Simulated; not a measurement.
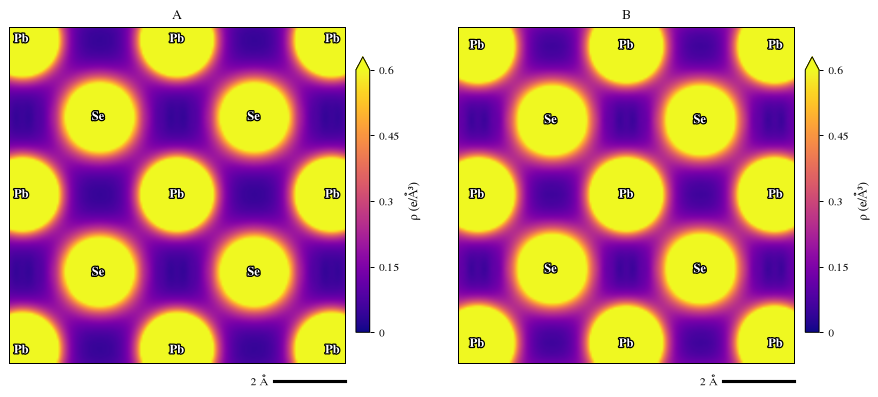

PbSe. The valence pseudo-density of two cells that differ in size and shape, on the (110) plane of each (indices in the axes of the calculation cell), at one length scale and on one colour scale: A has 29.0 Å³ an atom and B 27.8.

All numbers below come from an electronic-structure code, DFT LDA+D3(BJ), scalar-relativistic, plane waves, PAW.

Core electrons are frozen (PAW), and the valence fields are smoothed inside the atomic spheres.

Q: What changes from the larger cell to the smaller?

A: From the larger cell to the smaller, one Pb–Se contact goes from 3.09 to 2.96 Å, and the density at its midpoint from 0.2 to 0.25 e/Å³; the pressure goes from −4.7 to −2.1 GPa.

Of two timed runs behind this (LDA+D3(BJ) single point), the shorter took 3.7 s of wall time and the longer 4.3 s, on one thread of AMD EPYC 9R45 (Zen 5). Shared hosts; development build.
